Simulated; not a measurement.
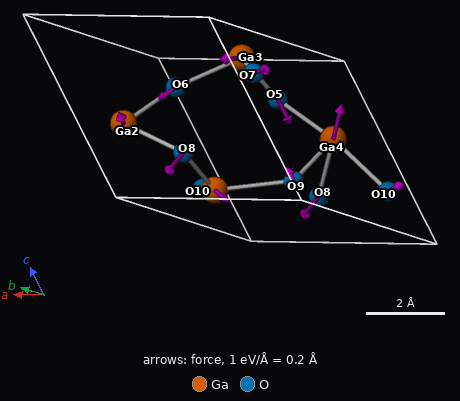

Starting geometry of crystalline Ga2O3 (set up in P1) with the computed forces as purple arrows. Style: ball-and-stick. Shown: the cell of the calculation, reduced to other axes, from a free direction. Lengths and directions refer to the drawn axes.

The run lets cell and atoms move.

These are results of an electronic-structure code, Kohn-Sham DFT of a periodic cell, LDA, built-in PAW, not measurements.

Input
```yaml
crystal:
  lattice:
    - [2.49124966, 1.43832366, 4.47767]
    - [-2.49124966, 1.43832366, 4.47767]
    - [0.0, -2.87664732, 4.47767]
  atoms:
    - { symbol: Ga, position: [0.32753833, 0.3730255, 0.43392609] }
    - { symbol: Ga, position: [0.122685, 0.19965061, 0.13098698] }
    - { symbol: Ga, position: [0.65757116, 0.66816134, 0.60678283] }
    - { symbol: Ga, position: [0.81179868, 0.86060503, 0.86442087] }
    - { symbol: O, position: [0.57196758, 0.9374977, 0.25976675] }
    - { symbol: O, position: [0.29310158, 0.54461469, 0.89917458] }
    - { symbol: O, position: [0.96916478, 0.19728507, 0.57531896] }
    - { symbol: O, position: [0.48827415, 0.00282758, 0.76204146] }
    - { symbol: O, position: [0.74937263, 0.42509053, 0.02938949] }
    - { symbol: O, position: [0.00852611, 0.79124195, 0.43819199] }
hamiltonian:
  xc: lda
  pseudopotentials: { kind: paw }
kpoints:
  mp_grid: { grid: [7, 7, 7] }
scf:
  occupations: { method: fermi_dirac, width: 0.05 }
output:
  forces: true
  stress: true
  eigenvalues: true
  write_density: true
  write_potential: true
  elf: true
  volumetric_format: npy
relax:
  f_tol: 0.01
  max_steps: 40
  cell: { stress_tol: 0.05 }
```

Command:
```bash
dft run input.yaml --threads 4 --pin off --max-ram 11264MiB --backend cpu --events-out ev --progress --plain --runs-dir out
```

What follows when this structure is relaxed?

It isn't relaxed: the largest force vector, on an O atom, is 6.30 eV/Å. The final displacements follow the starting forces only in part (cosine between the two patterns 0.77). A Ga atom moves most relative to the cell: 0.40 Å roughly along [−1 1 −3]. By element the largest moves are Ga 0.40 Å, O 0.23 Å. Cell: a = b 4.982 → 4.950 Å (−0.7 %), c 5.322 → 5.277 Å (−0.9 %). Volume −2.2 %. Some distances before and after: Ga–O 2.539 → 2.056 Å, Ga–O 1.721 → 2.056 Å, Ga–O 2.365 → 2.056 Å, Ga–O 2.183 → 1.911 Å. Among the angles between lasting bonds that change: O–Ga–O 134.0° → 161.6°, O–Ga–O 130.7° → 103.3°, Ga–O–Ga 93.5° → 118.6°. The space group (tolerance 0.01 Å) goes from P1 (No. 1) to R-3c (No. 167). After 5 accepted moves (7 points after the start) the energy has fallen by 3.481 eV per cell of the calculation. Largest force component: 6.1 eV/Å at the start, 0.00094 eV/Å at the end. The pressure goes from 5.92 to −0.01 GPa. At 2 points the geometry stayed and the basis and grid were re-selected for the new cell (energy shift of 13.3 meV per cell of the calculation at most each time). The run took 6.6 min on 4 threads of Intel(R) Xeon(R) Processor @ 2.50GHz (Skylake/Cascade Lake) (shared host), peak memory 0.95 GiB.
